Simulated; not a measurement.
P4N6O: molecular dynamics (part 7 of 7)

P4N6O (P1, 22 atoms in the cell); DFT PBE, scalar-relativistic, plane waves, PAW, no spin polarisation; cutoff 420 eV, 2×2×2 k-mesh, Fermi–Dirac smearing of 0.1723 eV. The structure derives from a Materials Project entry. It belongs to a series of runs on one base structure; here: dynamics (NVT, Langevin thermostat) at 2000 K, volume × 1.12.

Geometry of the input (Å; fractional positions):
```
6.3978  0.0000  0.0000
0.0000  7.1926  0.0000
0.0000  0.0000  7.1571
P  -0.0025  0.4985  0.7650
P  0.4826  -0.0313  0.6663
P  -0.0385  0.4676  0.1504
P  0.4444  -0.0479  0.2822
P  0.2649  0.3410  0.4706
P  0.7653  0.1112  -0.0302
P  0.6708  0.6054  0.4889
P  0.1817  0.8238  -0.0172
N  0.1338  0.3764  0.6594
N  0.6892  0.1037  0.7375
N  0.8255  0.6394  0.6751
N  0.2894  0.8792  0.7848
N  0.7485  0.5381  0.2720
N  0.2932  0.7877  0.1923
N  0.1775  0.3986  0.2639
N  0.5984  0.0799  0.1581
N  0.3658  0.1197  0.4577
N  0.8510  0.3368  -0.0393
N  0.1189  0.5736  -0.0392
N  0.5085  0.8167  0.4866
O  0.4846  0.4477  0.5228
O  -0.0418  -0.0693  0.0120
```

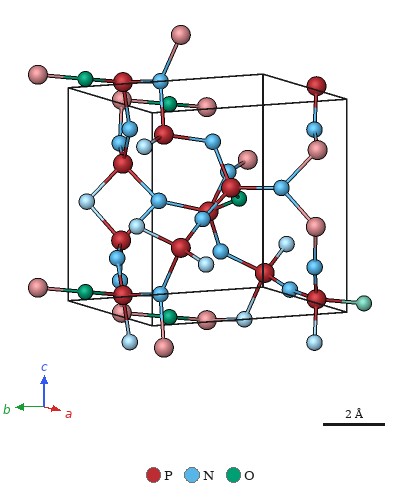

Fig. 1: The geometry at step 219 of the log (ball-and-stick view of the cell of the calculation, seen at an oblique angle; neighbours outside the cell are drawn fainter).

Trajectory as extended XYZ, continued
```
22
Lattice="6.3978 0.0000 0.0000 0.0000 7.1926 0.0000 0.0000 0.0000 7.1571" Properties=species:S:1:pos:R:3:forces:R:3 step=213 time_fs=426.0 energy=-11785.48974 temperature=1714.4 pressure_GPa=-8.50
P     0.7763    3.9840    5.5123   -2.4835  -2.4564   0.3463
P     3.1967   -0.7198    5.0763    1.8727   5.2428   0.7376
P     0.0355    3.0691    1.4924    2.3923  -1.3661   0.1522
P     3.0694   -0.4390    2.3468   -3.5625  -0.4078   1.0698
P     2.2715    2.1773    3.8107   -1.8454   0.1424  -2.4249
P     5.1248    0.4690    0.2720   -5.0013   2.8174  -0.6803
P     4.5727    4.2185    3.4627    4.1569  -2.2062   0.0665
P     1.1439    5.8899    0.2129    0.7870  -2.6937  -1.1563
N     1.7815    2.6126    5.3453   -0.9037   1.6587  -0.9750
N     4.3832    0.1671    5.8019   -0.5308  -0.6707   1.1760
N     5.3894    3.9860    4.9413    3.2426   0.8709   0.0559
N     1.8553    6.0317    5.8466   -0.7662  -1.3682   0.2771
N     5.4113    4.1913    1.9433   -3.1409   1.4513   3.8527
N     1.7094    6.3738    1.5201    2.5221  -0.3694   3.3896
N     1.2709    2.6932    2.6052   -0.0879   0.3349  -0.1504
N     4.0081    0.1787    1.3908    3.5282   0.8275  -2.1911
N     2.5701    0.4607    3.6575   -0.1647   1.0244   2.5191
N     5.8862    1.7548    0.7912    0.1136   1.4840  -0.8971
N     0.7225    4.2202    0.0887    0.3465   0.0862  -1.0872
N     3.7036    5.6740    3.6733   -0.0804  -2.3142  -1.8147
O     3.8551    2.7012    3.6586   -1.6113   1.1792  -0.7291
O    -0.1723   -0.5103    0.2579    1.2166  -3.2671  -1.5367
22
Lattice="6.3978 0.0000 0.0000 0.0000 7.1926 0.0000 0.0000 0.0000 7.1571" Properties=species:S:1:pos:R:3:forces:R:3 step=219 time_fs=438.0 energy=-11786.71425 temperature=1945.4 pressure_GPa=-8.82
P     0.7636    4.0311    5.4780   -2.1769  -2.0837   0.9409
P     3.2543   -0.4399    5.0053   -0.5762  -0.5381   3.2010
P     0.0286    3.0491    1.5163    0.6363   1.4197  -0.6256
P     2.9579   -0.5180    2.3816    3.6710   1.7812  -1.0402
P     2.2266    2.2594    3.7770   -1.8804   1.3643  -1.0519
P     5.0199    0.4543    0.2848    4.7741   1.5735  -2.6578
P     4.5255    4.2023    3.4048    5.0315   0.1769   3.8864
P     1.1969    5.7534    0.2565   -1.5159  -0.8357  -1.6131
N     1.8073    2.7299    5.2962    0.0255   0.4416  -1.3741
N     4.3981    0.2292    5.8849   -0.8644   0.2518  -1.4026
N     5.6493    4.0194    4.8726    0.8429   1.1862  -0.2939
N     2.0043    5.8911    5.9476    0.3040  -0.1647  -0.8069
N     5.4505    4.2008    2.1817   -0.2337   0.2574  -1.7080
N     1.7548    6.2381    1.5996   -2.0688  -1.6415   0.7806
N     1.2138    2.8173    2.6282    1.6169  -0.8516   0.4994
N     3.9532    0.0062    1.1899   -4.3397  -1.9538   6.3622
N     2.4493    0.5041    3.6868    1.5060   0.5937   1.3897
N     5.8153    1.8221    0.7983   -1.2037  -2.1039  -1.4491
N     0.6739    4.1150    0.1128    1.2737   0.9608  -0.4565
N     3.5793    5.5824    3.7257   -0.1197   0.8348  -1.6959
O     3.9467    2.7937    3.6666   -3.8778  -1.8557  -0.2176
O    -0.2209   -0.7397    0.2190   -0.8247   1.1868  -0.6672
22
Lattice="6.3978 0.0000 0.0000 0.0000 7.1926 0.0000 0.0000 0.0000 7.1571" Properties=species:S:1:pos:R:3:forces:R:3 step=226 time_fs=452.0 energy=-11786.30965 temperature=922.6 pressure_GPa=-7.32
P     0.8116    3.9859    5.5000   -2.6579   0.0823  -0.2486
P     3.2705   -0.2513    5.0932   -2.4690  -4.2023  -1.6889
P     0.0138    3.0946    1.5198   -0.0275   0.7316   0.4317
P     2.9385   -0.4986    2.3246   -2.3538  -3.3205   3.8576
P     2.1903    2.3193    3.7069    1.6899  -1.4828   0.1904
P     5.0567    0.5152    0.2708   -0.8475  -5.2492   1.5756
P     4.6423    4.1266    3.5284    1.9014   2.0869   0.9819
P     1.2289    5.6281    0.1594   -0.6650   4.6893   4.4207
N     1.7561    2.8627    5.0822    1.1867  -1.0715   2.6227
N     4.3893    0.3455    5.9284    0.5560   1.4813   0.3361
N     5.8747    4.0266    4.6875   -1.9648   0.6090   0.4267
N     2.1610    5.7982    6.0013   -0.1436   0.4336  -1.1150
N     5.5004    4.2926    2.2051   -0.3788  -2.1215  -2.0077
N     1.6671    6.0187    1.6945   -0.9832  -0.6814  -1.3143
N     1.2945    2.8756    2.6263   -2.6548  -0.0949  -4.9017
N     3.9562   -0.1986    1.3308    5.3704   3.6434  -4.4836
N     2.4288    0.5794    3.8158    0.9238   0.0599  -0.2539
N     5.6231    1.8349    0.7884    2.0060   3.0622   0.9648
N     0.6617    4.1281    0.0324    0.2323  -2.3134   0.1751
N     3.5367    5.5329    3.5843    0.7500   1.0699   1.9969
O     3.7948    2.7365    3.6935    0.6021   0.9056  -0.7632
O    -0.2826   -0.8178    0.2181   -0.0726   1.6824  -1.2034
```

A run of the PBE dynamics calculation behind this (22 atoms in its input) took 14 min of wall time on 4 threads of Arm Neoverse V1, with a peak memory of 0.83 GiB. Launch command: `dft run input.yaml --threads 4 --pin off --max-ram 9216MiB --backend cpu --events-out ev --progress --plain --runs-dir out`. The host was shared, and the program was a development build.
